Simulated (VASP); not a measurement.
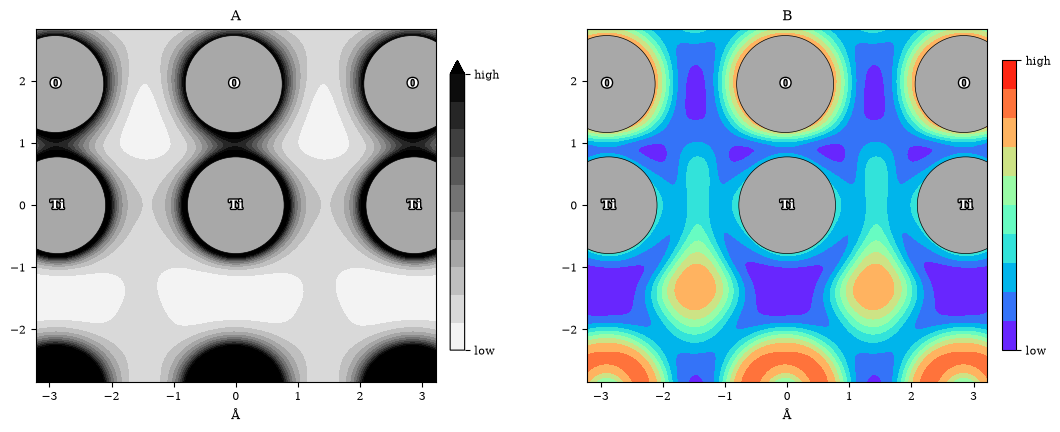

TiO: 2 fields on the (001) plane of the conventional cell, with unlabelled colour scales. Grey discs cover the atomic cores.

Space group P1; a structure from a database of computed crystals, not necessarily the ambient phase; changed on purpose from its base cell (atoms moved at random by about 0.05 A); not relaxed (largest force 0.9 eV/Å); computed pressure about 4 GPa in this cell.

The calculation used VASP, Kohn-Sham DFT of a periodic cell, PBE, VASP PAW PBE potentials, recommended.

Question: The panels show electron localisation function and valence pseudo-density in some order. Assign them.

Answer: Panel A: valence pseudo-density. Panel B: electron localisation function. From the grid: Ti–O (1.95 Å): the density is about 0.71 e/Å³ at the midpoint; the ELF peaks at about 0.85 in the valence shell of O, 0.6 Å from its nucleus, and is about 0.25 at the midpoint; no localised pair shows between them. Ti–Ti (2.87 Å): ρ at the midpoint is about 0.22 e/Å³; the ELF is about 0.35 at the midpoint.

The PBE single point behind this (6 atoms in its input) took 6.8 min (wall time) on one MPI rank of Intel Xeon Platinum 8488C (Sapphire Rapids). The command was `mpirun -np 1 vasp_std > vasp.out`. The host was shared with other jobs.
